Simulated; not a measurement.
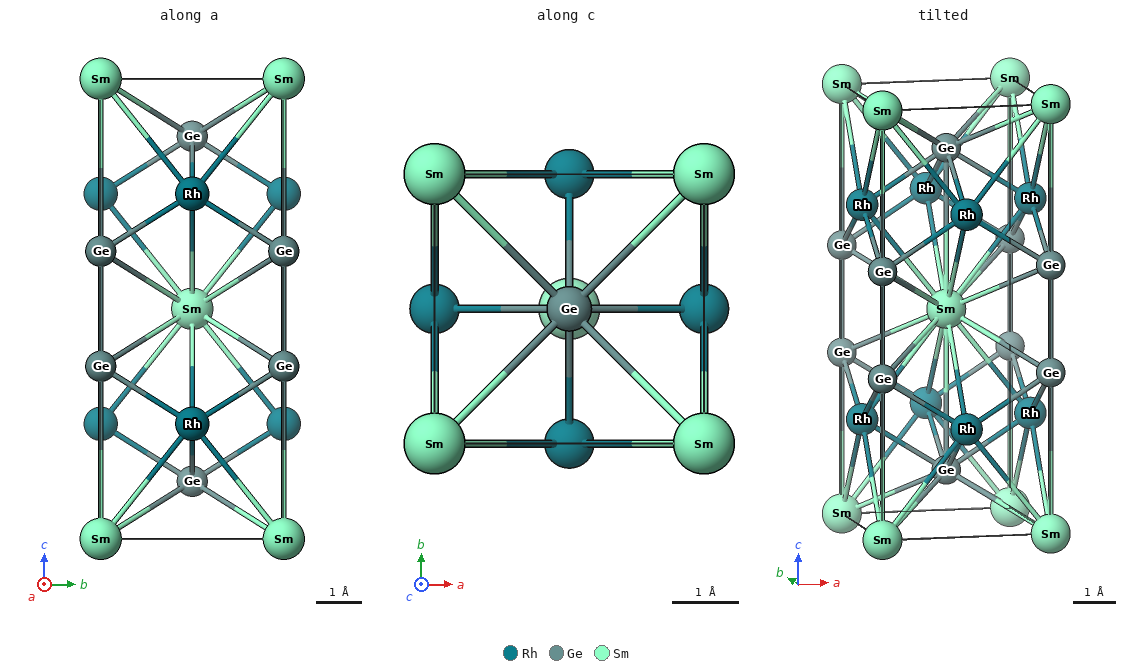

The crystal in a ball-and-stick representation, seen along the a axis, along the c axis and slightly off an axis. The frame is the conventional unit cell; atoms at its boundary are shown with their periodic copies.

The box has a = 4.13 Å, b = 4.13 Å, c = 10.37 Å, α = 90.00°, β = 90.00°, γ = 90.00°.

Which compound is drawn?

SmGe2Rh2. The cell holds 2 Sm, 4 Ge, 4 Rh, counting shared atoms by their share.

Give the space group.

I4/mmm (No. 139), with Rh on 4d, Ge on 4e and Sm on 2a.

In how many dimensions do the bonds extend?

The bonds build a three-dimensional framework.

Starting structure: a structure as deposited in the Crystallography Open Database. Earlier steps of the study may have refined or changed the cell and positions. The program was used for an electronic-structure calculation on it.

At this level of theory the cell isn't at rest (compressed, at 7 GPa), so its distances can differ from those at equilibrium, the more so the softer the solid.

Time and hardware: the run behind this (5 atoms in its input) needed 3.3 min of wall time on 2 threads of Intel Xeon Platinum 8259CL (Skylake/Cascade Lake), with a peak memory of 2.5 GiB. The host was shared with other jobs. The program was a development build.
